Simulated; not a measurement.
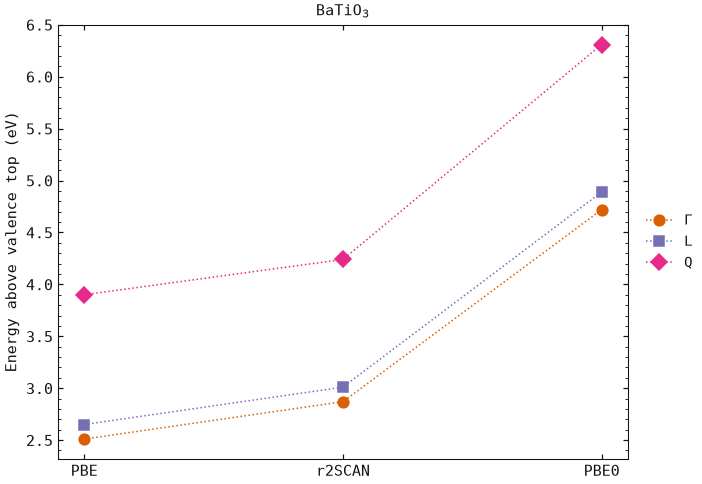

Lowest conduction level at each named k point, counted from the valence-band top at Z, by several methods on one cell of BaTiO₃, space group R3m, 5 atoms in the primitive cell, relaxed with r2SCAN; a = 5.680 Å, c = 6.994 Å (hexagonal axes). All runs are without spin-orbit coupling and carry no moments. In reduced coordinates of the cell that was run, L is (0.5, 0, 0), Q is (0.502, 0.498, 0) and Z is (0.5, 0.5, 0.5).

| method | program | Γ (eV) | L (eV) | Q (eV) |
| --- | --- | --- | --- | --- |
| PBE | unnamed code | 2.51 | 2.65 | 3.90 |
| r2SCAN | unnamed code | 2.87 | 3.01 | 4.24 |
| PBE0 | unnamed code | 4.72 | 4.89 | 6.31 |

**One method is left out: HSE06. Predict its row. It was run as: HSE06, built-in PAW set, 4×4×4 k mesh, 420 eV cutoff, fixed occupations.**

HSE06 screens off the long-range part of PBE0's exact exchange, so it lies between PBE and PBE0, here 0.76 eV under PBE0 at Γ. HSE06 gives 3.96 eV at Γ, 4.13 eV at L and 5.54 eV at Q, which is +1.45 eV from PBE at Γ.

**Does HSE06 shift these levels rigidly from PBE?**

The shifts are +1.45 eV at Γ, +1.48 eV at L and +1.64 eV at Q, and at points that aren't plotted +1.64 eV (F), +1.71 eV (Z) and +1.71 eV (B): over the named points that both runs hold, a spread of 0.26 eV on a mean of 1.61 eV, so one shift describes them only roughly.

**How do the methods rank at Γ?**

From low to high: PBE 2.51, r2SCAN 2.87, HSE06 3.96, PBE0 4.72 eV.

Settings. PBE: built-in PAW set, 6×6×6 k mesh, 420 eV cutoff, Fermi-Dirac smearing of 0.02 eV. r2SCAN: built-in PAW set, 6×6×6 k mesh, 500 eV cutoff, fixed occupations. PBE0: built-in PAW set, 4×4×4 k mesh, 420 eV cutoff, fixed occupations.

The cell comes from a database of computed structures, and whether it is the stable form of this composition wasn't checked. r2SCAN, HSE06 and PBE0: the PAW data sets were made with another functional. LDA, GGA and most meta-GGA functionals understate gaps. HSE06 and PBE0: the k mesh is thin for exact exchange. In reduced coordinates of the cell that was run, F is (0.5, 0.5, 0), Z is (0.5, 0.5, 0.5) and B is (0.504, 0.5, 0.496).

Wall-clock times with 5 atoms in the input: PBE band structure, 1.8 s; r2SCAN single point, 2.6 s; PBE0 single point, 39 s; HSE06 single point, 40 s. They ran on 4 threads of AMD EPYC 9R45 (Zen 5). Launch command: `dft run input.yaml --threads 4 --pin off --max-ram 6451MiB --backend cpu --events-out ev --progress --plain --runs-dir out`. The times give a sense of scale, and aren't a controlled comparison. The hosts were shared, and the program was a development build.
